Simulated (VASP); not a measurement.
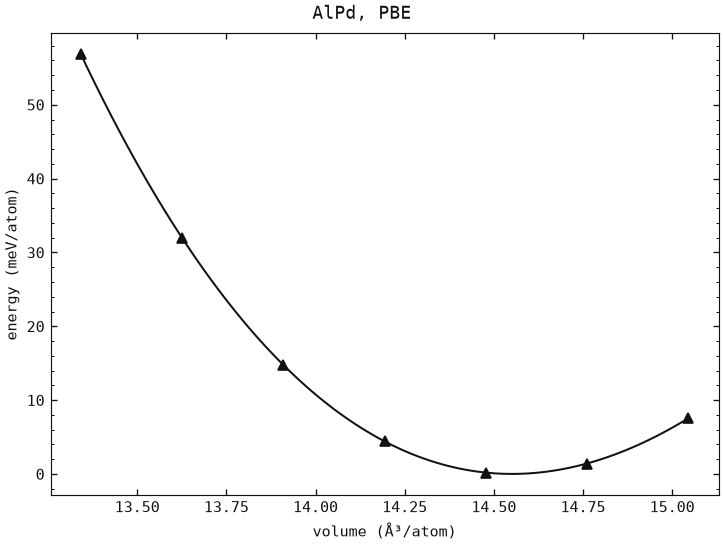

The plot gives the computed energy against volume for AlPd, space group Pm-3m (No. 221).

Cell as given: a = 3.051 Å, b = 3.051 Å, c = 3.051 Å, α = 90.00°, β = 90.00°, γ = 90.00°; 2 atoms.

Calculation (VASP 6.6.1): plane-wave DFT, no spin polarisation; energies at scaled volumes of the given cell, shape and fractions fixed, counted from the fit's minimum, third-order Birch-Murnaghan fit. Level: PBE.

```
       setting                                 value
        k mesh                                 9×9×9
   occupations                           Fermi–Dirac
smearing width                               0.05 eV
    potentials  VASP PAW PBE potentials, recommended
   wave cutoff                                520 eV
```

The numbers behind the figure:

```json
{"volume (Å³/atom)": "13.34", "energy (meV/atom)": "56.86"}
{"volume (Å³/atom)": "13.63", "energy (meV/atom)": "31.98"}
{"volume (Å³/atom)": "13.91", "energy (meV/atom)": "14.77"}
{"volume (Å³/atom)": "14.19", "energy (meV/atom)": "4.42"}
{"volume (Å³/atom)": "14.48", "energy (meV/atom)": "0.18"}
{"volume (Å³/atom)": "14.76", "energy (meV/atom)": "1.41"}
{"volume (Å³/atom)": "15.05", "energy (meV/atom)": "7.52"}
```

Wall-clock times with 2 atoms in the input: PBE equation of state (7 runs), 6.3 to 50 s each; PBE single point, 7.7 s. They ran on one MPI rank of Intel Xeon 6975P-C (Granite Rapids). Launch command: `mpirun -np 1 vasp_std > vasp.out`. This isn't a like-for-like benchmark. The hosts were shared, so the times are rough.
